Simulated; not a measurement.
TeI. A set of calculations on one system.

Space group C2/m.

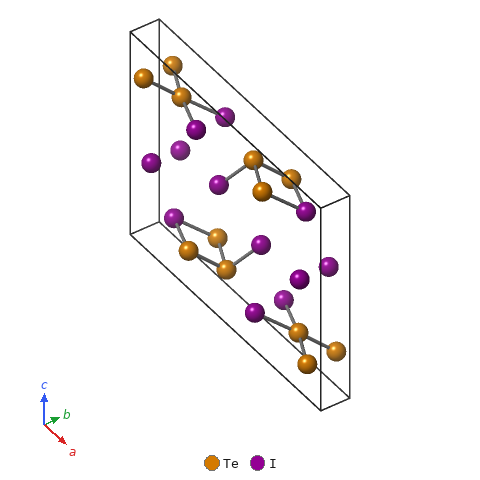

The conventional cell.

Input

```
crystal:
  lattice:
    - [0.0, -4.182, 0.0]
    - [-7.6915, -2.091, 0.0]
    - [-0.2893346625, -2.091, -9.4437253939]
  atoms:
    - { symbol: Te, position: [0.92917, 0.30983, 0.83183] }
    - { symbol: Te, position: [0.07083, 0.69017, 0.16817] }
    - { symbol: Te, position: [0.30659, 0.57274, 0.81408] }
    - { symbol: Te, position: [0.69341, 0.42726, 0.18592] }
    - { symbol: I, position: [0.65374, 0.87503, 0.81749] }
    - { symbol: I, position: [0.34626, 0.12497, 0.18251] }
    - { symbol: I, position: [0.11073, 0.22693, 0.55161] }
    - { symbol: I, position: [0.88927, 0.77307, 0.44839] }
basis:
  ecutwfc: 420
  fft_grid_basis: typed
kpoints:
  mp_grid: { grid: [6, 6, 6] }
hamiltonian:
  xc: lda
  pseudopotentials: { kind: paw }
scf:
  occupations: { method: gaussian, width: 0.05 }
output:
  forces: true
  stress: true
  eigenvalues: true
  bader: true
  write_density: true
  volumetric_format: npy
  elf: true
```

Launched as:

```sh
dft run input.yaml --threads 2 --pin off --max-ram 4096MiB --backend cpu --events-out ev --progress --plain --runs-dir out
```

The picture shows the conventional cell (a = 15.38 Å, b = 4.18 Å, c = 12.00 Å, α = 90.00°, β = 128.09°, γ = 90.00°).

The calculation used an electronic-structure code, DFT LDA, scalar-relativistic, plane waves, PAW.

Core electrons are frozen (PAW), so the maps are meaningful between the atoms, not at the nuclei.

## 1. Bonding charge

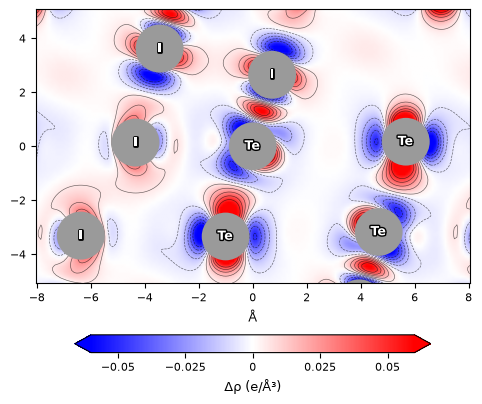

Bonding charge density, ρ(crystal) − Σ ρ(neutral atoms): a map on the (010) plane of the conventional cell, with grey discs over the atomic cores. Cores are masked to 0.9 Å (Te) and 0.9 Å (I).

> Describe the bonding charge.

I–Te (2.74 Å): Δρ is +0.06 e/Å³ at the midpoint.
- Te–Te (2.91 Å): Δρ is +0.07 e/Å³ at the midpoint (this contact isn't in the plane drawn).
- Over the whole cell, outside the masked cores, the largest gain, 0.08 e/Å³, lies 1.1 Å from a tellurium nucleus, and the largest loss lies at the edge of the masked core of Te.
- The rearranged charge, half the integral of |Δρ|, is about 0.16 e an atom.
- Bader charges: Te +0.22 and I −0.29 to −0.15 e.

## 2. States by energy

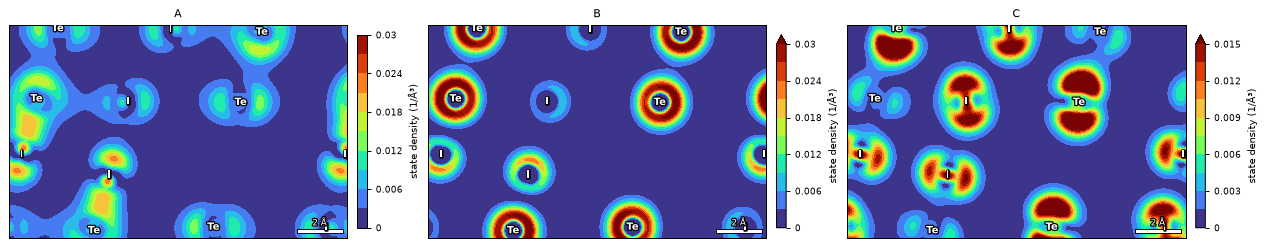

TeI: densities of the states in three energy windows, on the (010) plane of the conventional cell.

> Match the panels to the energy ranges (zero at the valence-band maximum): −10.7 to −9.2 eV, −5.2 to −3.5 eV and −0.6 to 0.0 eV.

Panel A: −5.2 to −3.5 eV, the lower third of the upper valence band, mainly Te 5p (60 %) and I 5p (35 %).
Panel B: −10.7 to −9.2 eV, a separate group of bands, mainly Te 5s (75 %) and I 5s (15 %).
Panel C: −0.6 to 0.0 eV, the top of the valence band, mainly I 5p (60 %) and Te 5p (35 %).
The characters are Löwdin shares on a minimal set of atomic orbitals.

## 3. Change of volume

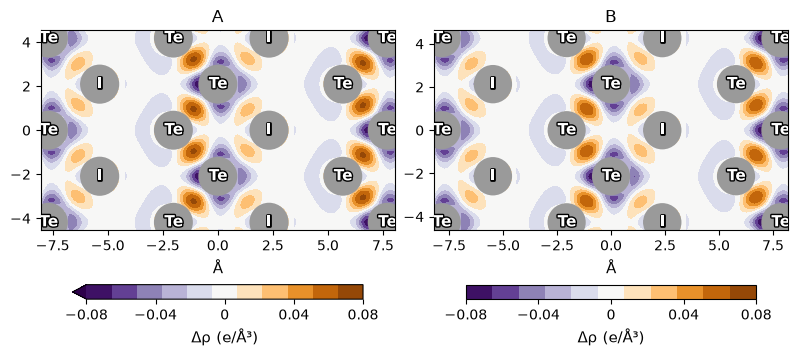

TeI: deformation density on the (001) plane of the conventional cell at two volumes, with the same fractional coordinates and one colour scale. Grey discs cover the cores. Panel B has 106 % of the volume of panel A.

> How do bonds, bonding charge and pressure respond to this change of volume?

From A to B, Te–Te goes from 2.91 to 2.97 Å, and Δρ at its midpoint from +0.07 to +0.06 e/Å³.
- The pressure is −1.3 GPa in A and −3.0 GPa in B.
- Bader charges stay at Te +0.22 and I −0.29 to −0.15 e.
- The rearranged charge is 0.16 e an atom in A and 0.16 e in B.
- The scaled cell isn't relaxed: forces reach 0.5 eV/Å.

## 4. Putting it together

The two pressures give a mean stiffness −ΔP/Δln V of about 29 GPa over this range, with the atoms held at their fractional positions.

Run times: 2.4 min (base cell), 2.6 min (state densities) and 2.6 min (scaled cell), on 2 threads of Arm Neoverse N1, with other jobs on the host.
